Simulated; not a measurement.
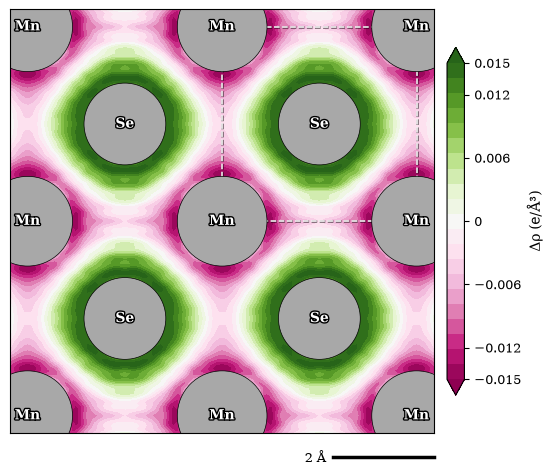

MnSe. Difference of the valence pseudo-densities of two functionals at the same geometry, on the (110) plane of the calculation cell: r2SCAN less PBE.

Both computed with an electronic-structure code (plane waves, PAW), on the same k-point mesh. Grey discs cover the atomic cores.

```
CELL_PARAMETERS angstrom
0.00000 2.72400 2.72400
2.72400 0.00000 2.72400
2.72400 2.72400 0.00000
ATOMIC_POSITIONS crystal
Mn 0.00000 0.00000 0.00000
Se 0.50000 0.50000 0.50000
```

Where does the change of functional move the electrons?

Answer. Against PBE, r2SCAN gives less density around Mn (−0.012 e/Å³ on average at 1.0 Å from the nucleus) and more density around Se (+0.014 e/Å³ on average at 1.0 Å from the nucleus).

Wall times with 2 atoms in the input: PBE single point, 16 s; r2SCAN single point, 42 s. They ran on one thread of Arm Neoverse V1. Each time covers all that its run computed. The hosts were shared, and the program was a development build.
